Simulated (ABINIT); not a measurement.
## Run report: C, single-point calculation

The run: single-point calculation of C (P6₃/mmc, 4 atoms in the cell). Method and program: Kohn-Sham DFT of a periodic cell, LDA, PseudoDojo NC SR LDA v0.4.1 standard, no spin polarisation (ABINIT 10.8.3).

The structure derives from an entry of the Crystallography Open Database.

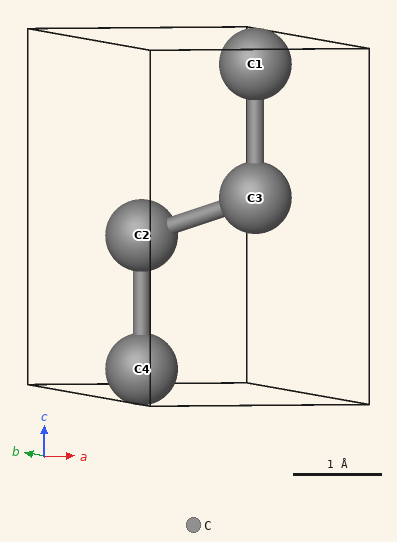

Fig. 1: The input geometry (ball-and-stick view of the cell of the calculation, seen at an oblique angle; atoms are numbered from 1 in the order of the input). An atom can appear more than once, as a periodic image. Near neighbours in the periodic cell (some may lie outside the picture): C has 4 C at 1.54 Å.

Results in brief

| quantity | value |
| --- | --- |
| outcome | converged |
| space group (tolerance 0.01 Å) | P6₃/mmc (194) |
| electrons treated | 16 |
| free energy | −656.2869 eV |
| Fermi energy | 11.914 eV |
| gap on the k-point mesh | 3.21 eV |
| pressure | −16.07 GPa |
| largest force (length of the vector) | 0.040 eV/Å |
| hardware | 4 threads of Arm Neoverse V2, 24 GiB of memory available, shared host |
| wall time | 2.8 s (CPU time 11 s) |
| peak memory | 0.2 GiB |

Notes

Points of doubt noted for this run: cutoff too low for stress.

Input file
```
# Pseudopotentials
pp_dirpath "./"
pseudos "C.upf"

# Structure
acell 3*1.0
rprim
     4.7660782589     0.0000000000     0.0000000000
    -2.3830391295     4.1275448487     0.0000000000
     0.0000000000     0.0000000000     7.7830260169
ntypat 1
znucl 6
natom 4
typat 1 1 1 1
xred
     0.6666666667     0.3333333333     0.9375000000
     0.3333333333     0.6666666667     0.4375000000
     0.6666666667     0.3333333333     0.5625000000
     0.3333333333     0.6666666667     0.0625000000

# Plane-wave basis
ecut 843.552974 eV

# k points
kptopt 1
ngkpt 9 9 5
nshiftk 1
shiftk 0.0 0.0 0.0

# Exchange and correlation
ixc 7

# Bands and occupations
nband 12
occopt 3
tsmear 0.05 eV

# SCF cycle
nstep 100
tolvrs 1.0e-10

# Output
iomode 3
prtwf 0
prtden 0
prteig 0
prtebands 0
```

Launch command:
```bash
mpirun --bind-to none -np 4 abinit run.abi > log 2>&1
```

Output
```
.Version 10.8.3 of ABINIT
 Symmetries : space group P6_3/m m c (#194); Bravais hP (primitive hexag.)
================================================================================
 Values of the parameters that define the memory need of the present run
     intxc =       0    ionmov =       0      iscf =       7    lmnmax =       4
     lnmax =       4     mgfft =      40  mpssoang =       2    mqgrid =    3001
     natom =       4  nloc_mem =       1    nspden =       1   nspinor =       1
    nsppol =       1      nsym =      24    n1xccc =    2501    ntypat =       1
    occopt =       3   xclevel =       1
       mpw =        1281          nfft =       23040          nkpt =          36
================================================================================
================================================================================

--------------------------------------------------------------------------------
------------- Echo of variables that govern the present computation ------------
--------------------------------------------------------------------------------
 -outvars: echo values of preprocessed input variables --------
            acell      1.0000000000E+00  1.0000000000E+00  1.0000000000E+00 Bohr
              amu      1.20110000E+01
             ecut      3.10000000E+01 Hartree
              ixc           7
         kptrlatt        9    0    0      0    9    0      0    0    5
          kptrlen      3.89151301E+01
            natom           4
            nband          12
            ngfft          24      24      40
             nkpt          36
            nstep         100
             nsym          24
           ntypat           1
           occopt           3
           prtden           0
        prtebands           0
           prteig           0
            prtwf           0
            rprim      4.7660782589E+00  0.0000000000E+00  0.0000000000E+00
                      -2.3830391295E+00  4.1275448487E+00  0.0000000000E+00
                       0.0000000000E+00  0.0000000000E+00  7.7830260169E+00
          spgroup         194
           tolvrs      1.00000000E-10
           tsmear      1.83746611E-03 Hartree
            typat      1  1  1  1
           xangst      1.2610499991E+00  7.2806755648E-01  3.8611874974E+00
                      -1.7639215986E-11  1.4561351130E+00  1.8018874988E+00
                       1.2610499991E+00  7.2806755648E-01  2.3167124984E+00
                      -1.7639215986E-11  1.4561351130E+00  2.5741249983E-01
            xcart      2.3830391294E+00  1.3758482829E+00  7.2965868908E+00
                      -3.3333287289E-11  2.7516965658E+00  3.4050738824E+00
                       2.3830391294E+00  1.3758482829E+00  4.3779521345E+00
                      -3.3333287289E-11  2.7516965658E+00  4.8643912606E-01
             xred      6.6666666667E-01  3.3333333333E-01  9.3750000000E-01
                       3.3333333333E-01  6.6666666667E-01  4.3750000000E-01
                       6.6666666667E-01  3.3333333333E-01  5.6250000000E-01
                       3.3333333333E-01  6.6666666667E-01  6.2500000000E-02
            znucl        6.00000

================================================================================

 chkinp: Checking input parameters for consistency.

================================================================================
== DATASET  1 ==================================================================

--- !DatasetInfo
iteration_state: {dtset: 1, }
dimensions: {natom: 4, nkpt: 36, mband: 12, nsppol: 1, nspinor: 1, nspden: 1, mpw: 1281, }
cutoff_energies: {ecut:  31.0, pawecutdg:  -1.0, }
electrons: {nelect:   1.60000000E+01, charge:   0.00000000E+00, occopt:   3.00000000E+00, tsmear:   1.83746611E-03, }
meta: {optdriver: 0, ionmov: 0, optcell: 0, iscf: 7, paral_kgb: 0, }
...

 Exchange-correlation functional for the present dataset will be:
  LDA: Perdew-Wang 92 LSD fit to Ceperley-Alder data - ixc=7
  J.P.Perdew and Y.Wang, PRB 45, 13244 (1992)

 Real(R)+Recip(G) space primitive vectors, cartesian coordinates (Bohr,Bohr^-1):
 R(1)=  4.7660783  0.0000000  0.0000000  G(1)=  0.2098161  0.1211374  0.0000000
 R(2)= -2.3830391  4.1275448  0.0000000  G(2)=  0.0000000  0.2422748  0.0000000
 R(3)=  0.0000000  0.0000000  7.7830260  G(3)=  0.0000000  0.0000000  0.1284847
 Unit cell volume ucvol=  1.5310926E+02 bohr^3
 Angles (23,13,12)=  9.00000000E+01  9.00000000E+01  1.20000000E+02 degrees

 getcut: wavevector=  0.0000  0.0000  0.0000  ngfft=  24  24  40
         ecut(hartree)=     31.000   => boxcut(ratio)=   2.00911

--- Pseudopotential description ------------------------------------------------
- pspini: atom type   1  psp file is ./C.upf
12 -1012 1 -1 1234                            pspcod,pspxc,lmax,lloc,mmax
     nproj     2     2

   2.78465922E+02                                ecore*ucvol(ha*bohr**3)
--------------------------------------------------------------------------------

================================================================================

--- !BeginCycle
iteration_state: {dtset: 1, }
solver: {iscf: 7, nstep: 100, nline: 4, wfoptalg: 0, }
tolerances: {tolvrs: 1.00E-10, }
...

     iter   Etot(hartree)      deltaE(h)  residm     vres2
 ETOT  1  -24.088124267459    -2.409E+01 8.045E-02 6.455E+01
 ETOT  2  -24.118040408554    -2.992E-02 3.257E-02 2.602E-01
 ETOT  3  -24.118098194790    -5.779E-05 7.011E-03 9.804E-03
 ETOT  4  -24.118099467178    -1.272E-06 2.423E-03 3.033E-05
 ETOT  5  -24.118099470425    -3.246E-09 2.051E-03 5.492E-08
 ETOT  6  -24.118099470437    -1.200E-11 5.765E-04 1.839E-10
 ETOT  7  -24.118099470437    -7.105E-14 6.367E-04 6.572E-13

 At SCF step    7       vres2   =  6.57E-13 < tolvrs=  1.00E-10 =>converged.

 Cartesian components of stress tensor (hartree/bohr^3)
  sigma(1 1)=  8.32161719E-04  sigma(3 2)=  0.00000000E+00
  sigma(2 2)=  8.32161719E-04  sigma(3 1)=  0.00000000E+00
  sigma(3 3)= -2.60917109E-05  sigma(2 1)=  1.53974932E-13

--- !ResultsGS
iteration_state: {dtset: 1, }
comment   : Summary of ground state results
lattice_vectors:
- [  4.7660783,   0.0000000,   0.0000000, ]
- [ -2.3830391,   4.1275448,   0.0000000, ]
- [  0.0000000,   0.0000000,   7.7830260, ]
lattice_lengths: [   4.76608,    4.76608,    7.78303, ]
lattice_angles: [ 90.000,  90.000, 120.000, ] # degrees, (23, 13, 12)
lattice_volume:   1.5310926E+02
convergence: {deltae: -7.105E-14, res2:  6.572E-13, residm:  6.367E-04, diffor: null, }
etotal    :  -2.41180995E+01
entropy   :   0.00000000E+00
fermie    :   4.37829832E-01
cartesian_stress_tensor: # hartree/bohr^3
- [  8.32161719E-04,   1.53974932E-13,   0.00000000E+00, ]
- [  1.53974932E-13,   8.32161719E-04,   0.00000000E+00, ]
- [  0.00000000E+00,   0.00000000E+00,  -2.60917109E-05, ]
pressure_GPa:  -1.6066E+01
xred      :
- [  6.6667E-01,   3.3333E-01,   9.3750E-01,  C]
- [  3.3333E-01,   6.6667E-01,   4.3750E-01,  C]
- [  6.6667E-01,   3.3333E-01,   5.6250E-01,  C]
- [  3.3333E-01,   6.6667E-01,   6.2500E-02,  C]
cartesian_forces: # hartree/bohr
- [ -2.40108147E-28,  -5.30042513E-28,  -7.83158506E-04, ]
- [  2.11860130E-28,   3.18025508E-28,  -7.83158506E-04, ]
- [ -7.06200433E-29,   2.85407507E-28,   7.83158506E-04, ]
- [  9.88680606E-29,  -7.33905018E-29,   7.83158506E-04, ]
force_length_stats: {min:   7.83158506E-04, max:   7.83158506E-04, mean:   7.83158506E-04, }
...

 Integrated electronic density in atomic spheres:
 ------------------------------------------------
 Atom  Sphere_radius  Integrated_density
    1        2.00000          4.64962002
    2        2.00000          4.64962002
    3        2.00000          4.64962002
    4        2.00000          4.64962002
================================================================================

 ----iterations are completed or convergence reached----

 Mean square residual over all n,k,spin=   40.974E-07; max=  63.672E-05
 reduced coordinates (array xred) for    4 atoms
       0.666666666667      0.333333333333      0.937500000000
       0.333333333333      0.666666666667      0.437500000000
       0.666666666667      0.333333333333      0.562500000000
       0.333333333333      0.666666666667      0.062500000000
 rms dE/dt=  3.5191E-03; max dE/dt=  6.0953E-03; dE/dt below (all hartree)
    1       0.000000000000      0.000000000000      0.006095343030
    2      -0.000000000000     -0.000000000000      0.006095343030
    3       0.000000000000     -0.000000000000     -0.006095343030
    4      -0.000000000000      0.000000000000     -0.006095343030

 cartesian coordinates (angstrom) at end:
    1      1.26104999913073     0.72806755647677     3.86118749738861
    2     -0.00000000001764     1.45613511295355     1.80188749878135
    3      1.26104999913073     0.72806755647677     2.31671249843317
    4     -0.00000000001764     1.45613511295355     0.25741249982591

 cartesian forces (hartree/bohr) at end:
    1     -0.00000000000000    -0.00000000000000    -0.00078315850637
    2      0.00000000000000     0.00000000000000    -0.00078315850637
    3     -0.00000000000000     0.00000000000000     0.00078315850637
    4      0.00000000000000    -0.00000000000000     0.00078315850637
 frms,max,avg= 4.5215677E-04 7.8315851E-04   0.000E+00  0.000E+00  0.000E+00 h/b

 cartesian forces (eV/Angstrom) at end:
    1     -0.00000000000000    -0.00000000000000    -0.04027162958678
    2      0.00000000000000     0.00000000000000    -0.04027162958678
    3     -0.00000000000000     0.00000000000000     0.04027162958678
    4      0.00000000000000    -0.00000000000000     0.04027162958678
 frms,max,avg= 2.3250836E-02 4.0271630E-02   0.000E+00  0.000E+00  0.000E+00 e/A
 length scales=  1.000000000000  1.000000000000  1.000000000000 bohr
              =  0.529177210544  0.529177210544  0.529177210544 angstroms
 Fermi (or HOMO) energy (hartree) =   0.43783   Average Vxc (hartree)=  -0.50388
 Eigenvalues (hartree) for nkpt=  36  k points:
 kpt#   1, nband= 12, wtk=  0.00247, kpt=  0.0000  0.0000  0.0000 (reduced coord)
  -0.41658   -0.19938   -0.12448    0.25937    0.25937    0.36345    0.38000    0.38000
   0.55377    0.55377    0.59308    0.66685
      occupation numbers for kpt#   1
   2.00000    2.00000    2.00000    2.00000    2.00000    2.00000    2.00000    2.00000
   0.00000    0.00000    0.00000    0.00000
 prteigrs : prtvol=0 or 1, do not print more k-points.

--- !EnergyTerms
iteration_state     : {dtset: 1, }
comment             : Components of total free energy in Hartree
kinetic             :  1.70194871106251E+01
hartree             :  1.94770312582866E+00
xc                  : -8.66448410506301E+00
Ewald energy        : -2.55367483187141E+01
psp_core            :  1.81873993452565E+00
local_psp           : -9.42416322105069E+00
non_local_psp       : -1.27863399658851E+00
internal            : -2.41180994704369E+01
'-kT*entropy'       :  1.25327081198539E-15
total_energy        : -2.41180994704369E+01
total_energy_eV     : -6.56286920209048E+02
band_energy         :  6.59000126525114E-01
...

 Cartesian components of stress tensor (hartree/bohr^3)
  sigma(1 1)=  8.32161719E-04  sigma(3 2)=  0.00000000E+00
  sigma(2 2)=  8.32161719E-04  sigma(3 1)=  0.00000000E+00
  sigma(3 3)= -2.60917109E-05  sigma(2 1)=  1.53974932E-13

-Cartesian components of stress tensor (GPa)         [Pressure= -1.6066E+01 GPa]
- sigma(1 1)=  2.44830430E+01  sigma(3 2)=  0.00000000E+00
- sigma(2 2)=  2.44830430E+01  sigma(3 1)=  0.00000000E+00
- sigma(3 3)= -7.67644639E-01  sigma(2 1)=  4.53009890E-09

== END DATASET(S) ==============================================================
================================================================================

 -outvars: echo values of variables after computation  --------
            acell      1.0000000000E+00  1.0000000000E+00  1.0000000000E+00 Bohr
           etotal     -2.4118099470E+01
            fcart     -2.4010814713E-28 -5.3004251293E-28 -7.8315850637E-04
                       2.1186012982E-28  3.1802550776E-28 -7.8315850637E-04
                      -7.0620043275E-29  2.8540750696E-28  7.8315850637E-04
                       9.8868060585E-29 -7.3390501788E-29  7.8315850637E-04
            rprim      4.7660782589E+00  0.0000000000E+00  0.0000000000E+00
                      -2.3830391295E+00  4.1275448487E+00  0.0000000000E+00
                       0.0000000000E+00  0.0000000000E+00  7.7830260169E+00
           strten      8.3216171902E-04  8.3216171860E-04 -2.6091710944E-05
                       0.0000000000E+00  0.0000000000E+00  1.5397493210E-13
           xangst      1.2610499991E+00  7.2806755648E-01  3.8611874974E+00
                      -1.7639215986E-11  1.4561351130E+00  1.8018874988E+00
                       1.2610499991E+00  7.2806755648E-01  2.3167124984E+00
                      -1.7639215986E-11  1.4561351130E+00  2.5741249983E-01
             xred      6.6666666667E-01  3.3333333333E-01  9.3750000000E-01
                       3.3333333333E-01  6.6666666667E-01  4.3750000000E-01
                       6.6666666667E-01  3.3333333333E-01  5.6250000000E-01
                       3.3333333333E-01  6.6666666667E-01  6.2500000000E-02
 Calculation completed.
```
